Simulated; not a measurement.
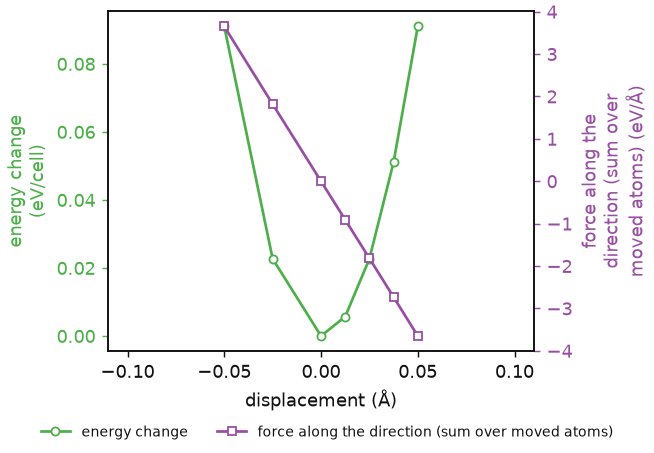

The plot gives the computed energy change and force along the direction (sum over moved atoms) against displacement for Al₂O₃, space group Pnnm (No. 58).

Structure:
```yaml
crystal:
  lattice:
    - [4.59259, 0.00000, 0.00000]
    - [0.00000, 9.57312, 0.00000]
    - [0.00000, 0.00000, 2.97459]
  atoms:
    - { symbol: Al, position: [0.41388, 0.33100, 0.50000] }
    - { symbol: Al, position: [0.58612, 0.66900, 0.50000] }
    - { symbol: Al, position: [0.91388, 0.16900, 0.00000] }
    - { symbol: Al, position: [0.08612, 0.83100, 0.00000] }
    - { symbol: O, position: [0.73156, 0.22269, 0.50000] }
    - { symbol: O, position: [0.00000, 0.00000, 0.00000] }
    - { symbol: O, position: [0.76844, 0.72269, 0.00000] }
    - { symbol: O, position: [0.23156, 0.27731, 0.00000] }
    - { symbol: O, position: [0.26844, 0.77731, 0.50000] }
    - { symbol: O, position: [0.50000, 0.50000, 0.50000] }
```

How it was computed, with an electronic-structure code: all atoms of one element of a crystal moved along a line, all else fixed, by plane-wave density functional theory with PAW datasets, free energies less that of the undisturbed cell; scalar-relativistic. Level: LDA, no spin polarisation.

| setting | value |
| --- | --- |
| wave cutoff | 420 eV |
| k mesh | 6×4×8 |
| occupations | Gaussian |
| smearing width | 0.05 eV |
| k shift | (0, 0, 0) (mesh steps) |
| start | relaxed |
| moved element | O |
| direction | (0.4698, −0.2883, −0.8344) (Cartesian unit vector) |

The points at displacement −0.075, −0.025, 0.05 and 0.1 follow from computed ones by symmetry.

The points at displacement −0.1000 Å, −0.0750 Å, 0.0625 Å, 0.0750 Å, 0.0875 Å and 0.1000 Å are left out of the plot. What values does the calculation give there?

```
displacement (Å)  energy change (eV/cell)  force along the direction (sum over moved atoms) (eV/Å)
         -0.1000                   0.3668                                                      7.4
         -0.0750                   0.2054                                                      5.5
          0.0625                   0.1424                                                     -4.6
          0.0750                   0.2054                                                     -5.5
          0.0875                   0.2802                                                     -6.5
          0.1000                   0.3668                                                     -7.4
```

Cost: 9 of the runs behind this (LDA single point; inputs of 10 atoms) took 2 to 5.5 s of wall time each (median 5.4 s), on 2 threads of AMD EPYC 9R45 (Zen 5). Launch command: `dft run input.yaml --threads 2 --pin off --max-ram 5120MiB --backend cpu --events-out ev --progress --plain --runs-dir out`. The hosts were shared, and the program was a development build.
